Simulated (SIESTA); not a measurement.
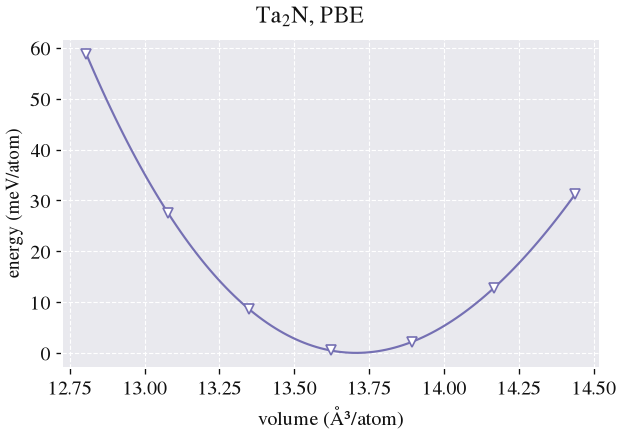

The plot gives the computed energy against volume for Ta₂N, space group P-3m1 (No. 164).

Starting cell:
```
Ta N
1.0
     3.11286    0.00000    0.00000
    -1.55643    2.69582    0.00000
     0.00000    0.00000    4.86984
Ta N
2 1
Direct
  0.33333 0.66667 0.25471
  0.66667 0.33333 0.74529
  0.00000 0.00000 0.00000
```

Computed with SIESTA 5.4.2: DFT in numerical atomic orbitals with pseudopotentials, no spin polarisation; energies at scaled volumes of the given cell, shape and fractions fixed, counted from the fit's minimum, third-order Birch-Murnaghan fit. Level: PBE.

- k mesh: 10×10×6
- occupations: Fermi–Dirac
- smearing width: 0.05 eV
- potentials: PseudoDojo 0.4 standard, converted to PSML, two zetas on semicore shells
- program settings: basis DZP, mesh cutoff 800 Ry

This calculation gives: equilibrium volume 13.71 Å³/atom and bulk modulus 281 GPa.

Now the level changes from PBE to LDA. How do these quantities change?

The equilibrium volume falls from 13.71 to 13.03 Å³/atom (−5.0 %) and the bulk modulus rises from 281 to 317 GPa (+13 %). As usual, the local density approximation binds more tightly than this gradient-corrected functional.

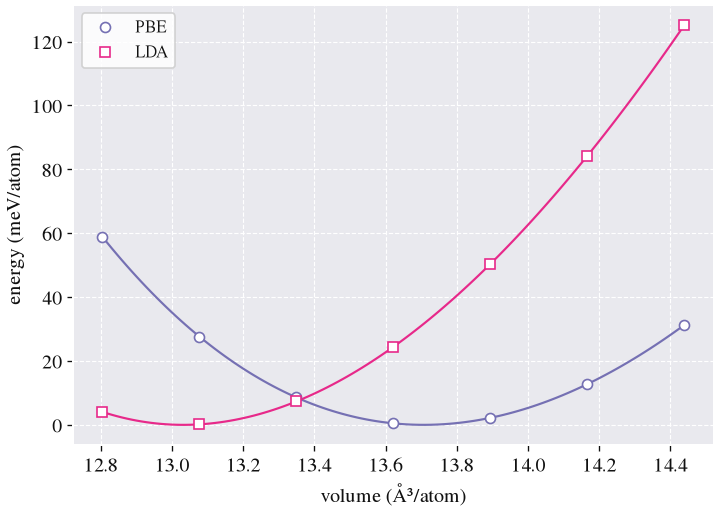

The two results together.

For both, limits of the calculation: mulliken charges mean little with such far-reaching orbitals; short basis over semicore shells; the atomic fractions, and in a volume scan the shape, are frozen while scaling, which makes layered, chain and framework solids too stiff.

V0 and the bulk modulus come from third-order Birch–Murnaghan fits.

Wall times with 3 atoms in the input, where recorded: LDA single point (6 runs), 74 to 91 s each; PBE single point (7 runs), 4.7 to 5.9 min each; LDA equation of state, 10 min; PBE equation of state, 37 min. They ran on one thread of Arm Neoverse V2 or Intel Xeon at 2.5 GHz (Skylake/Cascade Lake). This isn't a like-for-like benchmark. The hosts were shared, so the times are rough.
